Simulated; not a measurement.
# Geometry relaxation, with input and output: TaN (part 2 of 2)

The same run, continued: TaN (slab, 6 atoms in the cell); DFT r2SCAN, scalar-relativistic, plane waves, PAW, no spin polarisation; cutoff 500 eV, 9×9×1 k-mesh, Gaussian smearing of 0.1 eV. The structure derives from an entry of the Crystallography Open Database. The input holds or restrains some coordinates. It belongs to a series of runs on one base structure; here: clean slab, lower half held.

Geometry of the input (Å; fractional positions):
```
3.1088  0.0000  0.0000
-1.5544  2.6923  0.0000
0.0000  0.0000  23.3458
Ta 0.3333  0.6667  0.3641
N  0.6667  0.3333  0.4185
Ta 0.0000  0.0000  0.4728
N  0.3333  0.6667  0.5272
Ta 0.6667  0.3333  0.5815
N  0.0000  0.0000  0.6359
```

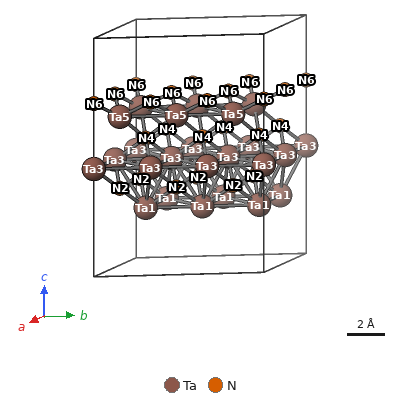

Figure 1. The geometry at step 2 of the log (ball-and-stick view of the 2 × 3 repeat of the cell, with the vacuum cut short, seen slightly off an axis; atoms are numbered from 1 in the order of the input).

**The program's output, continued**
```
SCF iter   1: F=—  HF=-30991.210479 eV  |F-HF|=—  |Δ(HF+E_count)|=         —  Δρ=8.69e-4  dr2=5.15e-3  dr2_τ=1.19e-2  ethr=5.44e-5  p=-0.018 e·Å  D=-1.65e-2 V/Å  ΔV_dip=0.39 eV  dr2_dipole=8.64e-4  V_vac-E_F(+/−)=5.51/5.13 eV  ⟨swp⟩=2.0  Hψ=797  notcnv=0  defer=5
efield: sawtooth ramp at fractional position 0.9800 (handed on by an earlier solve), width 0.0400; the density the first Hamiltonian is built on has a dipole p = -0.018 e·Å; the dipole correction subtracts the counter field D = -1.65e-2 V/Å, which shifts the + side's vacuum level by +0.39 eV against the − side's; the planar-averaged density in the ramp window peaks in size at 2.8e-6 e/Å³
preconditioner: auto → LDOS  [metal: Δε(μ)=0.043 eV  Ē_g=9.205 eV  σ=0.100 eV  W_gap=0.24  n_scr=16 (ndim 8)  ℏωp=14.5 eV  f_vac=0.587  D(μ)=5.40/eV (n_scr^D=16)  β→1.0]
SCF iter   2: F=—  HF=-30991.213044 eV  |F-HF|=—  |Δ(HF+E_count)|=   2.57e-3  Δρ=4.14e-4  dr2=4.97e-4  dr2_τ=3.72e-5  ethr=9.53e-6  p=-0.018 e·Å  D=-1.69e-2 V/Å  ΔV_dip=0.39 eV  dr2_dipole=8.50e-5  V_vac-E_F(+/−)=5.52/5.13 eV  ⟨swp⟩=3.0  Hψ=897  notcnv=0  defer=5
SCF iter   3: F=—  HF=-30991.213057 eV  |F-HF|=—  |Δ(HF+E_count)|=   1.32e-5  Δρ=1.51e-4  dr2=1.17e-4  dr2_τ=1.04e-5  ethr=9.21e-7  p=-0.018 e·Å  D=-1.65e-2 V/Å  ΔV_dip=0.39 eV  dr2_dipole=1.16e-5  V_vac-E_F(+/−)=5.52/5.13 eV  ⟨swp⟩=2.2  Hψ=696  notcnv=0  defer=5
SCF iter   4: F=—  HF=-30991.213048 eV  |F-HF|=—  |Δ(HF+E_count)|=   8.99e-6  Δρ=3.65e-5  dr2=2.21e-5  dr2_τ=3.37e-7  ethr=2.17e-7  p=-0.018 e·Å  D=-1.66e-2 V/Å  ΔV_dip=0.39 eV  dr2_dipole=5.90e-6  V_vac-E_F(+/−)=5.52/5.13 eV  ⟨swp⟩=2.0  Hψ=662  notcnv=0  defer=5
SCF iter   5: F=—  HF=-30991.212921 eV  |F-HF|=—  |Δ(HF+E_count)|=   1.27e-4  Δρ=1.83e-5  dr2=1.54e-6  dr2_τ=4.06e-8  ethr=4.10e-8  p=-0.018 e·Å  D=-1.67e-2 V/Å  ΔV_dip=0.39 eV  dr2_dipole=2.51e-7  V_vac-E_F(+/−)=5.52/5.13 eV  ⟨swp⟩=2.0  Hψ=546  notcnv=0  defer=5
SCF iter   6: F=—  HF=-30991.212921 eV  |F-HF|=—  |Δ(HF+E_count)|=   2.21e-7  Δρ=4.97e-6  dr2=1.00e-7  dr2_τ=7.58e-9  ethr=2.84e-9  p=-0.018 e·Å  D=-1.67e-2 V/Å  ΔV_dip=0.39 eV  dr2_dipole=3.06e-8  V_vac-E_F(+/−)=5.52/5.13 eV  ⟨swp⟩=2.2  Hψ=587  notcnv=0  defer=5
SCF iter   7: F=-30991.212921 eV  HF=-30991.212921 eV  |F-HF|=2.73e-8  |Δ(HF+E_count)|=   4.74e-8  Δρ=2.02e-6  dr2=3.47e-8  dr2_τ=7.97e-10  ethr=1.85e-10  p=-0.018 e·Å  D=-1.67e-2 V/Å  ΔV_dip=0.39 eV  dr2_dipole=7.92e-9  V_vac-E_F(+/−)=5.52/5.13 eV  ⟨swp⟩=18.4  Hψ=3851  notcnv=0
SCF 4 converged in 7 iterations: F = -30991.212921 eV  dr2 = 3.47e-8
relax step   4: F+E_penalty+E_count = -30991.21292118 eV  Δ(F+E_penalty+E_count) = -1.323e-3 eV  max|allowed force component| = 1.114e-1 eV/Å  Δτ_max = 0.0114 Å  (7 SCF iters, accepted)
SCF iter   1: F=—  HF=-30991.210137 eV  |F-HF|=—  |Δ(HF+E_count)|=         —  Δρ=1.03e-3  dr2=4.60e-3  dr2_τ=1.83e-2  ethr=1.41e-4  p=-0.018 e·Å  D=-1.67e-2 V/Å  ΔV_dip=0.39 eV  dr2_dipole=8.77e-4  V_vac-E_F(+/−)=5.51/5.12 eV  ⟨swp⟩=2.0  Hψ=782  notcnv=0  defer=7
efield: sawtooth ramp at fractional position 0.9800 (handed on by an earlier solve), width 0.0400; the density the first Hamiltonian is built on has a dipole p = -0.018 e·Å; the dipole correction subtracts the counter field D = -1.67e-2 V/Å, which shifts the + side's vacuum level by +0.39 eV against the − side's; the planar-averaged density in the ramp window peaks in size at 2.8e-6 e/Å³
preconditioner: auto → LDOS  [metal: Δε(μ)=0.033 eV  Ē_g=9.197 eV  σ=0.100 eV  W_gap=0.18  n_scr=16 (ndim 8)  ℏωp=14.5 eV  f_vac=0.587  D(μ)=5.47/eV (n_scr^D=16)  β→1.0]
SCF iter   2: F=—  HF=-30991.214099 eV  |F-HF|=—  |Δ(HF+E_count)|=   3.96e-3  Δρ=4.30e-4  dr2=4.85e-4  dr2_τ=2.16e-5  ethr=8.52e-6  p=-0.017 e·Å  D=-1.60e-2 V/Å  ΔV_dip=0.37 eV  dr2_dipole=7.62e-5  V_vac-E_F(+/−)=5.51/5.14 eV  ⟨swp⟩=3.1  Hψ=890  notcnv=0  defer=8
SCF iter   3: F=—  HF=-30991.214129 eV  |F-HF|=—  |Δ(HF+E_count)|=   2.97e-5  Δρ=1.50e-4  dr2=1.63e-4  dr2_τ=7.99e-6  ethr=8.99e-7  p=-0.017 e·Å  D=-1.57e-2 V/Å  ΔV_dip=0.37 eV  dr2_dipole=2.51e-5  V_vac-E_F(+/−)=5.50/5.14 eV  ⟨swp⟩=2.1  Hψ=661  notcnv=0  defer=8
SCF iter   4: F=—  HF=-30991.214120 eV  |F-HF|=—  |Δ(HF+E_count)|=   9.34e-6  Δρ=4.72e-5  dr2=2.27e-5  dr2_τ=3.72e-7  ethr=3.01e-7  p=-0.017 e·Å  D=-1.58e-2 V/Å  ΔV_dip=0.37 eV  dr2_dipole=6.30e-6  V_vac-E_F(+/−)=5.50/5.14 eV  ⟨swp⟩=2.6  Hψ=732  notcnv=0  defer=8
SCF iter   5: F=—  HF=-30991.213996 eV  |F-HF|=—  |Δ(HF+E_count)|=   1.24e-4  Δρ=2.09e-5  dr2=4.52e-6  dr2_τ=6.42e-8  ethr=4.20e-8  p=-0.017 e·Å  D=-1.58e-2 V/Å  ΔV_dip=0.37 eV  dr2_dipole=1.05e-6  V_vac-E_F(+/−)=5.50/5.14 eV  ⟨swp⟩=2.1  Hψ=593  notcnv=0  defer=8
SCF iter   6: F=—  HF=-30991.213996 eV  |F-HF|=—  |Δ(HF+E_count)|=   1.26e-7  Δρ=8.84e-6  dr2=5.02e-7  dr2_τ=9.12e-9  ethr=8.37e-9  p=-0.017 e·Å  D=-1.58e-2 V/Å  ΔV_dip=0.37 eV  dr2_dipole=1.60e-7  V_vac-E_F(+/−)=5.50/5.14 eV  ⟨swp⟩=2.0  Hψ=475  notcnv=0  defer=8
SCF iter   7: F=-30991.213996 eV  HF=-30991.213996 eV  |F-HF|=4.87e-8  |Δ(HF+E_count)|=   9.42e-8  Δρ=3.17e-6  dr2=8.51e-8  dr2_τ=2.65e-9  ethr=1.85e-10  p=-0.017 e·Å  D=-1.58e-2 V/Å  ΔV_dip=0.37 eV  dr2_dipole=1.88e-8  V_vac-E_F(+/−)=5.50/5.14 eV  ⟨swp⟩=18.8  Hψ=3937  notcnv=0
SCF 5 converged in 7 iterations: F = -30991.213996 eV  dr2 = 8.51e-8
relax step   5: F+E_penalty+E_count = -30991.21399615 eV  Δ(F+E_penalty+E_count) = -1.075e-3 eV  max|allowed force component| = 5.111e-3 eV/Å  Δτ_max = 0.0137 Å  (7 SCF iters, accepted)
iter 1 solved again at ethr=1.57e-10 eV; its pass at ethr=3.10e-3 eV (dr2=8.50e-8 eV) is discarded
SCF iter   1: F=—  HF=-30991.213996 eV  |F-HF|=—  |Δ(HF+E_count)|=         —  Δρ=3.17e-6  dr2=8.51e-8  dr2_τ=2.65e-9  ethr=1.57e-10  p=-0.017 e·Å  D=-1.58e-2 V/Å  ΔV_dip=0.37 eV  dr2_dipole=1.88e-8  V_vac-E_F(+/−)=5.50/5.14 eV  ⟨swp⟩=1.0  Hψ=1851  notcnv=0
efield: sawtooth ramp at fractional position 0.9800 (kept from the solve that this one continues, or follows in the run), width 0.0400; the density the first Hamiltonian is built on has a dipole p = -0.017 e·Å; the dipole correction subtracts the counter field D = -1.58e-2 V/Å, which shifts the + side's vacuum level by +0.37 eV against the − side's; the planar-averaged density in the ramp window peaks in size at 2.8e-6 e/Å³
preconditioner: auto → LDOS  [metal: Δε(μ)=0.028 eV  Ē_g=9.197 eV  σ=0.100 eV  W_gap=0.16  n_scr=16 (ndim 8)  ℏωp=14.5 eV  f_vac=0.587  D(μ)=5.51/eV (n_scr^D=16)  β→1.0]
SCF iter   2: F=-30991.213996 eV  HF=-30991.213996 eV  |F-HF|=1.96e-8  |Δ(HF+E_count)|=   3.55e-8  Δρ=1.59e-6  dr2=2.13e-8  dr2_τ=5.39e-10  ethr=1.57e-10  p=-0.017 e·Å  D=-1.58e-2 V/Å  ΔV_dip=0.37 eV  dr2_dipole=8.11e-9  V_vac-E_F(+/−)=5.50/5.14 eV  ⟨swp⟩=12.2  Hψ=3208  notcnv=0
SCF 6 converged in 2 iterations: F = -30991.213996 eV  dr2 = 2.13e-8
WARN: The output density's exchange-correlation potential varies sharply where the density is thin. Do not read a vacuum level from v_tot or v_xc, or from such a field of the output density. On a cell that repeats whose density bears no net charge and no dipole along the vacuum's axis use v_es (v_loc + v_h of the components); under efield.dipole_correction with no amplitude use v_es + v_field, which holds any external_charges[].barrier, or the levels of the report's work_function block, which leave it out; under a non-zero efield.amplitude the vacuum is tilted and has no level; on a cell that repeats and bears such a dipole with no correction it is tilted too, and efield.dipole_correction with no amplitude gives each side of its ramp a level where efield: is served; in a cell that repeats whose density bears a net charge (total_charge, or a fill off its count) it is curved and has none; of a slab under crystal.periodic whose density bears no net charge use v_es, which has a level on each side, short of where the two are joined; of another it falls or rises all the way out and has none; of a slab beside external_charges read slab_vacuum_level instead, which it has where they leave it neutral. The grid or the basis barely resolves most such structure, and the values can differ between equally converged runs; as a rule a tighter scf.convergence.dr2_threshold does not remove it. Where the density itself ripples (under the LDA too) a higher basis.ecutwfc lessens it. The files hold the spikes' plane waves up to the density's cutoff. Files: v_tot_of_output_density and the like, and their columns of v_z.tsv (output.write_potential); v_xc_of_output_density and the like, and their columns of v_comp_z.tsv (output.write_potential_components). Measured: with its Gaussian average of σ = 0.25 Å subtracted twice, the exchange-correlation potential is over 0.1 eV at 3658 of the grid points where the equally averaged density (valence and model cores) is under 1e-3 e/Å³, and 0.414 eV at the most among them, at an averaged density of 3.4e-9 e/Å³. The input density's (outcome.potential() and, of a run that writes arrays, v_tot and v_xc) is over 0.1 eV, so measured, at 560 points of its own thin density, 0.676 eV at the most. See output.write_potential in the manual, Limitations
SCF converged after 2 iterations
Free energy (F): -30991.213996 eV
Harris-Foulkes:  -30991.213996 eV  (|F-HF|=1.96e-8)
Internal energy: -30991.186472 eV  (E = F + TS)
E sigma→0 (E₀):  -30991.200234 eV
Entropy (-TS):   -0.027525 eV (-4.587 meV/atom)
Fermi energy:    3.408176 eV
Dipole field:    D = -0.015679 V/Å  (p = -0.016931 e·Å, saw-weighted, corrected)
Work function:   Φ+ = 5.5032 eV   Φ− = 5.1372 eV
Levels:          The Fermi level and band energies are counted from a zero that moves with the ramp; work functions are not
--- Per-component energies (eV) ---
  E_band       = -1136.263368
  E_kinetic    = 1495.268081
  E_local      = -57853.452091  (includes V_loc(G=0)·N_el)
  E_nonlocal   = 178.053498
  E_hartree    = 28167.554332
  E_xc         = -792.336882
  E_vxc        = -919.224389  (∫ρ·V_xc dr)
  E_paw        = -25655.135011  (= ΣΔE_a)
  E_vpaw       = -419.669176  (= ΣTr[D̂ρ^β])
  E_aug_tail   = 0.000245  (compensation charges beyond the density's cutoff)
  E_vtau       = 47.888683  (kinetic-family band-sum trace: ∫τ·v_τ [+ j·A + Jᵃ·Aᵃ] dr)
  E_efield     = 0.000133  (sawtooth field / dipole correction)
  E_vefield    = -0.232024  (∫n·V_field dr)
  E_ewald      = 23471.218759
  E_core_change = -2.357535  (= ΣΔE_core)
  E_smearing   = -0.027525  (= −TS)
  E_closure    = -0.000000  (closes the sum)
  Σ components = -30991.213996   (vs F -30991.213996, Δ=0.00e0)
--- Forces (eV/Å), atoms counted from 1 ---
  atom   1  Ta     0.00000000    -0.00000000     0.57560292
  atom   2  N     -0.00000000    -0.00000000    -0.53017287
  atom   3  Ta     0.00000000     0.00000000    -0.05136979
  atom   4  N     -0.00000000    -0.00000000     0.00510102
  atom   5  Ta    -0.00000000    -0.00000000    -0.00344851
  atom   6  N     -0.00000000    -0.00000000     0.00425903
  max |Σ_I F_I| component: 2.82e-5 eV/Å
--- Band table (eV; the first three rows and the last of 12) ---
  k-point 0: bands = ["-68.0685", "-68.0280", "-67.2357", "-34.2387", "-33.9168", "-33.7118", "-33.7118", "-33.6792", "-33.6792", "-33.2608", "-32.6870", "-32.6870", "-15.8201", "-14.4947", "-12.6557", "-5.9124", "-3.8541", "-3.8541", "-3.4440", "-2.6696", "-2.6696", "-1.1277", "-0.5086", "-0.5086", "1.6357", "2.4326", "2.4326", "2.4535", "3.7209", "3.9115", "3.9115", "5.1074", "5.1074"]
  k-point 1: bands = ["-68.0634", "-68.0235", "-67.2314", "-34.2127", "-33.9236", "-33.7828", "-33.7617", "-33.7329", "-33.6939", "-33.2516", "-32.7565", "-32.7026", "-15.6029", "-14.4271", "-12.6851", "-5.7371", "-4.0693", "-3.7303", "-3.4440", "-2.7667", "-2.6095", "-1.5156", "-0.7498", "-0.5719", "1.4368", "2.0146", "2.7488", "2.9278", "3.6147", "4.2293", "4.3099", "4.8131", "5.0180"]
  k-point 2: bands = ["-68.0505", "-68.0122", "-67.2203", "-34.1499", "-34.0428", "-33.9710", "-33.8422", "-33.7844", "-33.7324", "-33.2330", "-32.9282", "-32.7420", "-15.0735", "-14.3345", "-12.6757", "-5.3280", "-4.4875", "-3.6398", "-3.5243", "-3.2218", "-2.5364", "-1.9773", "-0.9879", "-0.4930", "0.9738", "1.7363", "3.1462", "3.5812", "4.0068", "4.3655", "4.6094", "5.2898", "5.7135"]
  k-point 11: bands = ["-68.0191", "-67.9850", "-67.1937", "-34.2429", "-34.2114", "-34.1902", "-34.0882", "-33.8783", "-33.8730", "-33.1938", "-33.1125", "-33.0552", "-14.2003", "-14.0984", "-12.2131", "-5.1197", "-4.6552", "-4.5342", "-3.5567", "-3.5438", "-3.3272", "-2.3940", "-0.5790", "-0.0495", "2.1988", "2.5958", "3.4130", "4.1651", "4.3357", "5.0891", "5.1433", "5.9929", "6.1649"]
--- Relaxed structure (5 steps of the walk, 5 accepted, 0 SCFs on fresh bases) ---
  F+E_penalty+E_count = -30991.21399615 eV   max|allowed force component| = 5.111e-3 eV/Å
  atoms:
    - { symbol: Ta, position: [0.33333333333333337, 0.6666666666666667, 0.3640904332] }
    - { symbol: N, position: [0.6666666666666667, 0.33333333333333337, 0.4184542599] }
    - { symbol: Ta, position: [0.0, 0.0, 0.4728180866000001] }
    - { symbol: N, position: [0.33333333333333337, 0.6666666666666667, 0.5275468734810814] }
    - { symbol: Ta, position: [0.6666666666666667, 0.33333333333333337, 0.5869040633812539] }
    - { symbol: N, position: [-5.972942968436852e-18, -2.8997635388920304e-31, 0.6251633637582672] }
```

**Trajectory as extended XYZ (Å, eV, eV/Å), 5 frames, from step=1 to step=5**
```
6
Lattice="3.1088 0.0000 0.0000 -1.5544 2.6923 0.0000 0.0000 0.0000 23.3458" Properties=species:S:1:pos:R:3:forces:R:3 step=1 energy=-30990.10508
Ta    0.0000    1.7949    8.5000    0.0000   0.0000   0.3868
N     1.5544    0.8974    9.7692    0.0000   0.0000  -0.5598
Ta    0.0000    0.0000   11.0383    0.0000   0.0000  -0.1402
N     0.0000    1.7949   12.3075    0.0000   0.0000  -0.4775
Ta    1.5544    0.8974   13.5767    0.0000   0.0000   6.0166
N     0.0000    0.0000   14.8458    0.0000   0.0000  -5.2273
6
Lattice="3.1088 0.0000 0.0000 -1.5544 2.6923 0.0000 0.0000 0.0000 23.3458" Properties=species:S:1:pos:R:3:forces:R:3 step=2 energy=-30991.19783
Ta    0.0000    1.7949    8.5000    0.0000   0.0000   0.6048
N     1.5544    0.8974    9.7692    0.0000   0.0000  -0.5142
Ta    0.0000    0.0000   11.0383    0.0000   0.0000   0.2089
N     0.0000    1.7949   12.3431    0.0000   0.0000  -0.1793
Ta    1.5544    0.8974   13.7200    0.0000   0.0000   0.5425
N     0.0000    0.0000   14.6511    0.0000   0.0000  -0.6662
6
Lattice="3.1088 0.0000 0.0000 -1.5544 2.6923 0.0000 0.0000 0.0000 23.3458" Properties=species:S:1:pos:R:3:forces:R:3 step=3 energy=-30991.21160
Ta    0.0000    1.7949    8.5000    0.0000   0.0000   0.5245
N     1.5544    0.8974    9.7692    0.0000   0.0000  -0.5322
Ta    0.0000    0.0000   11.0383    0.0000   0.0000  -0.1175
N     0.0000    1.7949   12.3132    0.0000   0.0000  -0.1000
Ta    1.5544    0.8974   13.6810    0.0000   0.0000   0.1122
N     0.0000    0.0000   14.5710    0.0000   0.0000   0.1118
6
Lattice="3.1088 0.0000 0.0000 -1.5544 2.6923 0.0000 0.0000 0.0000 23.3458" Properties=species:S:1:pos:R:3:forces:R:3 step=4 energy=-30991.21292
Ta    0.0000    1.7949    8.5000    0.0000   0.0000   0.5310
N     1.5544    0.8974    9.7692    0.0000   0.0000  -0.5352
Ta    0.0000    0.0000   11.0383    0.0000   0.0000  -0.1515
N     0.0000    1.7949   12.3023    0.0000   0.0000   0.1114
Ta    1.5544    0.8974   13.6899    0.0000   0.0000   0.0099
N     0.0000    0.0000   14.5824    0.0000   0.0000   0.0345
6
Lattice="3.1088 0.0000 0.0000 -1.5544 2.6923 0.0000 0.0000 0.0000 23.3458" Properties=species:S:1:pos:R:3:forces:R:3 step=5 energy=-30991.21400
Ta    0.0000    1.7949    8.5000    0.0000   0.0000   0.5756
N     1.5544    0.8974    9.7692    0.0000   0.0000  -0.5303
Ta    0.0000    0.0000   11.0383    0.0000   0.0000  -0.0514
N     0.0000    1.7949   12.3160    0.0000   0.0000   0.0051
Ta    1.5544    0.8974   13.7018    0.0000   0.0000  -0.0033
N     0.0000    0.0000   14.5950    0.0000   0.0000   0.0042
```

**Summary**

- outcome: converged under the restraints of the input
- electrons treated: 54
- free energy: −30991.2140 eV
- work function, top face: 5.50 eV
- work function, bottom face: 5.14 eV
- Fermi energy: 3.408 eV
- gap on the k-point mesh: none (metallic)
- final volume: 195.40 Å³
- work function (upper face): 5.50 eV
- largest force (length of the vector) at the end, held atoms and coordinates included: 0.576 eV/Å
- hardware: 2 threads of AMD EPYC (Zen 3), 16 GiB of memory available, shared host
- wall time: 75 s (CPU time 2.4 min)
- peak memory: 0.89 GiB

**Notes**

The program warns: the exchange-correlation potential is rough where the density is thin. Spin–orbit coupling is left out, which matters for Ta.
